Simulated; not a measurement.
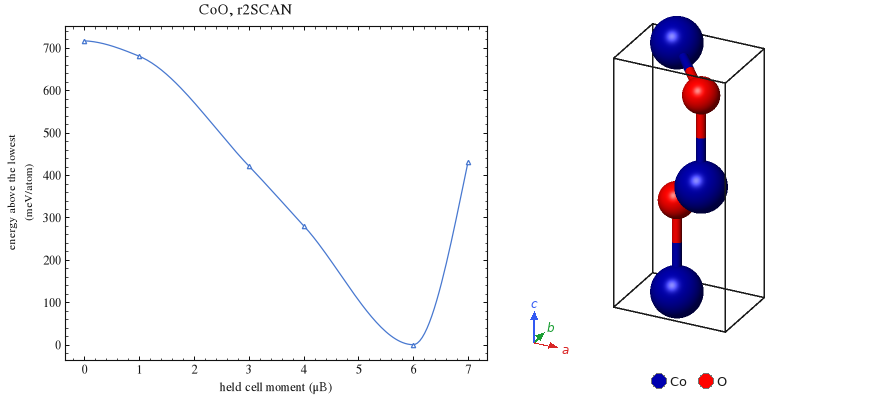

Plotted: energy above the lowest against held cell moment for CoO, space group P6_3mc (No. 186). The conventional cell is drawn beside the plot.

Starting cell:
```
Co O
1.0
     3.19765    0.00000    0.00000
    -1.59882    2.76924    0.00000
     0.00000    0.00000    5.22871
Co O
2 2
Cartesian
  0.0000 0.0000 0.0182
  0.0000 1.8462 2.6319
  0.0000 0.0000 1.9430
  0.0000 1.8462 4.5571
```

Computed with an electronic-structure code: fixed-spin-moment curve at fixed atoms: the total collinear moment of the cell is held, energies count from the lowest point of the curve, pressure is positive in compression; plane-wave DFT of a periodic cell. Level: r2SCAN, collinear spin.

cell charge 0 e; exact exchange fraction 0; potentials PAW default; wave cutoff 500 eV; k mesh 12x12x6; occupation rule Gaussian; occupation width 0.02 eV.

From this curve and the settings, what does the calculation give for the pressure and largest site moment at the same points?

The pressure rises from −20.2 GPa at held cell moment 0 μB to 6.7 GPa at 7 μB, and changes sign near 6 μB. The largest site moment rises from 0.000 μB at held cell moment 0 μB to 2.606 μB at 7 μB.

```json
{"held cell moment (μB)": "0", "pressure (GPa)": "-20.2", "largest site moment (μB)": "0.000"}
{"held cell moment (μB)": "1", "pressure (GPa)": "-19.3", "largest site moment (μB)": "0.487"}
{"held cell moment (μB)": "3", "pressure (GPa)": "-13.3", "largest site moment (μB)": "1.377"}
{"held cell moment (μB)": "4", "pressure (GPa)": "-9.8", "largest site moment (μB)": "1.757"}
{"held cell moment (μB)": "6", "pressure (GPa)": "2.3", "largest site moment (μB)": "2.429"}
{"held cell moment (μB)": "7", "pressure (GPa)": "6.7", "largest site moment (μB)": "2.606"}
```

Limits of the calculation: one run started without moments; not tested for a lower state.

Run times: 6 timed runs behind this (r2SCAN single point; inputs of 4 atoms) took 60 s to 7.6 min of wall time each (median 3 min), on one thread of Intel Xeon at 2.5 GHz (Skylake/Cascade Lake). Launch command: `dft run input.yaml --threads 1 --pin off --max-ram 2560MiB --backend cpu --events-out ev --progress --plain --runs-dir out`. The hosts were shared with other jobs. The program was a development build.
